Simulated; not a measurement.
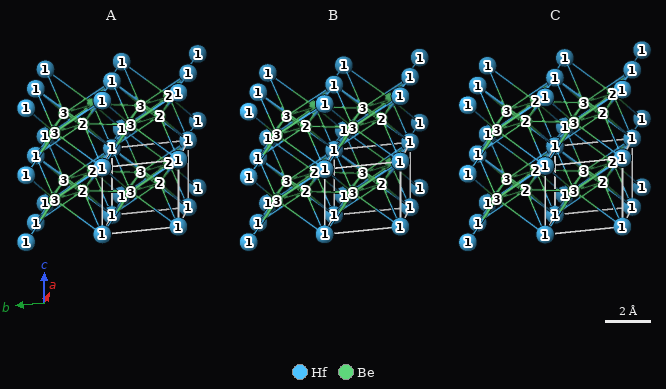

3 geometries from one relaxation of a crystal of HfBe2 (set up in P6/mmm), in shuffled order. The picture is a ball-and-stick view of the cell of the calculation, repeated 2 × 2 × 2 with one cell outlined, seen from a free direction.

The run lets cell and atoms move.

Computed with Kohn-Sham DFT of a periodic cell, PBEsol with D3(BJ), built-in PAW. Settings: plane-wave cutoff 420 eV; k-point mesh 8 × 8 × 8; occupations fermi-dirac; smearing width 0.05 eV; no spin polarisation; cell and atoms relaxed; force threshold 0.01 eV/Å; at most 40 steps.

> Put them in the order of the run, from the start to the converged end.

C, B, A. They are steps 0, 1, 5, at +45.7 meV per cell of the calculation, +26.2 meV per cell of the calculation relative to the last. Over 4 accepted moves (5 points after the start) the energy falls by 45.7 meV per cell of the calculation. All forces vanish by symmetry, so only the cell relaxes. Pressure: −6.74 GPa at the start and −0.01 GPa at the end. The SCF was repeated once at an unchanged geometry on a basis and grid sized afresh for the cell, which shifted the energy by 0.4 meV per cell of the calculation at most. No atom moves by more than 0.005 Å relative to the cell. Cell: a = b 3.780 → 3.725 Å (−1.4 %), c 3.170 → 3.095 Å (−2.4 %). Volume −5.1 %. Near-neighbour distances that change, for instance: Hf1–Hf1 3.170 → 3.095 Å, Hf1–Be2 2.697 → 2.650 Å, Be2–Be3 2.182 → 2.151 Å. The space group stays P6/mmm (No. 191).

Timing: the PBEsol+D3(BJ) cell relaxation behind this (3 atoms in its input) took 2.8 s of wall time on 2 threads of AMD EPYC 9R45 (Zen 5), with a peak memory of 0.43 GiB. The command was `dft run input.yaml --threads 2 --pin off --max-ram 5632MiB --backend cpu --events-out ev --progress --plain --runs-dir out`. The host was shared with other jobs. The program was a development build.
